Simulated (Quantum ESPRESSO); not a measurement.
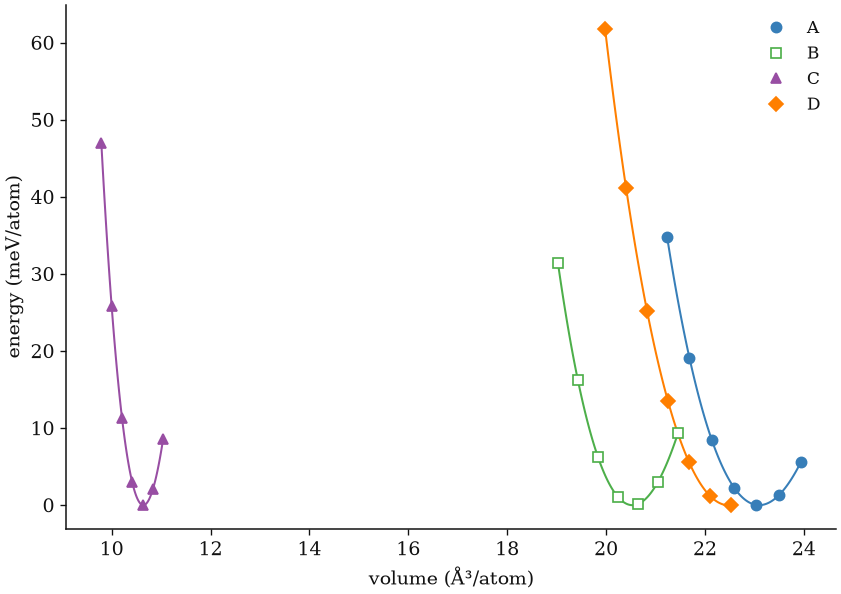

The plot gives the computed energy against volume, with one curve for each compound, for AlN, BeTe, GaAs and GaP (all in space group F-43m (No. 216)). The labels are replaced by letters.

Calculation (Quantum ESPRESSO 7.5): plane-wave DFT, no spin polarisation; energies at scaled volumes of the given cell, shape and fractions fixed, counted from the fit's minimum, third-order Birch-Murnaghan fit. Level: rev-vdW-DF2.

- occupations: Fermi–Dirac
- smearing width: 0.05 eV
- potentials: PseudoDojo 0.4.1 SR PBE standard

Question: Which letter stands for which compound?

Answer: A: GaAs; B: GaP; C: AlN; D: BeTe.

Keep in mind: the fit and the printed pressures may not fully agree, or the minimum may lie near the end of the range (BeTe); potentials made for another functional.

Time and hardware: 4 timed runs behind this (rev-vdW-DF2 equation of state; inputs of 2 atoms) needed 7.9 to 12 min of wall time each, on one thread of various Arm Neoverse and Intel Xeon processors. The hosts were shared with other jobs, which can slow a run.
